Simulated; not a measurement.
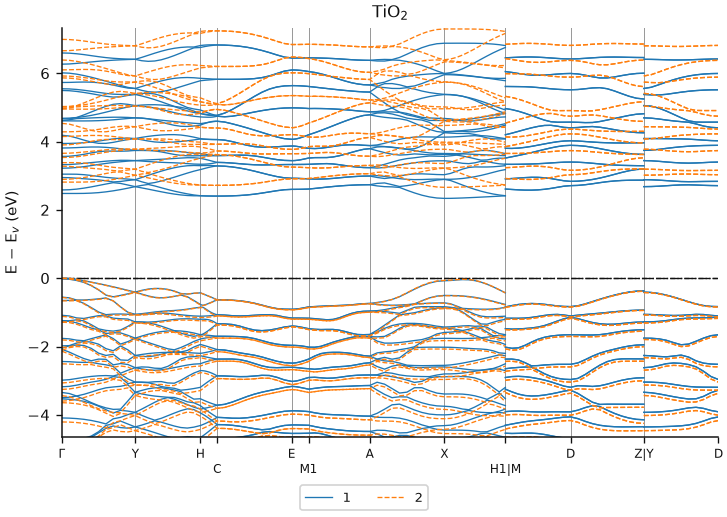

Band structures of TiO₂, space group P2_1/c, 12 atoms in the cell (a = 4.81 Å, b = 4.87 Å, c = 5.04 Å, α = 90.00°, β = 99.86°, γ = 90.00°), by two methods on the same cell. Each is counted from its own valence-band top.

**Which curve is which? The methods: RPBE, r2SCAN.**

1 is RPBE; 2 is r2SCAN. RPBE gives a gap of 2.34 eV along the path and r2SCAN gives a gap of 2.66 eV along the path.

Settings. RPBE: built-in PAW, no spin polarisation, no spin-orbit coupling, 6×6×6 k mesh, 420 eV cutoff, Fermi-Dirac smearing of 0.05 eV. r2SCAN: built-in PAW, no spin polarisation, no spin-orbit coupling, 6×6×6 k mesh, 500 eV cutoff, Fermi-Dirac smearing of 0.05 eV.

In reduced coordinates of the cell that was run, Y is (0, 0, 0.5), H is (−0.431, 0, 0.577), C is (−0.5, 0, 0.5), E is (−0.5, 0.5, 0.5), M1 is (−0.569, 0.5, 0.423), A is (−0.5, 0.5, 0), X is (−0.5, 0, 0), H1 is (−0.569, 0, 0.423), M is (−0.431, 0.5, 0.577), D is (0, 0.5, 0.5) and Z is (0, 0.5, 0). Bands are joined in order of energy. The cell is at 10 GPa in RPBE and −2 GPa in r2SCAN. The PAW data sets were made with another functional. LDA, GGA and most meta-GGA functionals understate gaps. The usual form of TiO2 is rutile or anatase.

Wall time of the runs with 12 atoms in the input: r2SCAN band structure, 17 s on 4 threads of Intel Xeon 6975P-C (Granite Rapids); RPBE band structure, 19 s on 4 threads of Arm Neoverse V2. The times give a sense of scale, and aren't a controlled comparison. The hosts were shared, so the times are rough. The program was a development build.
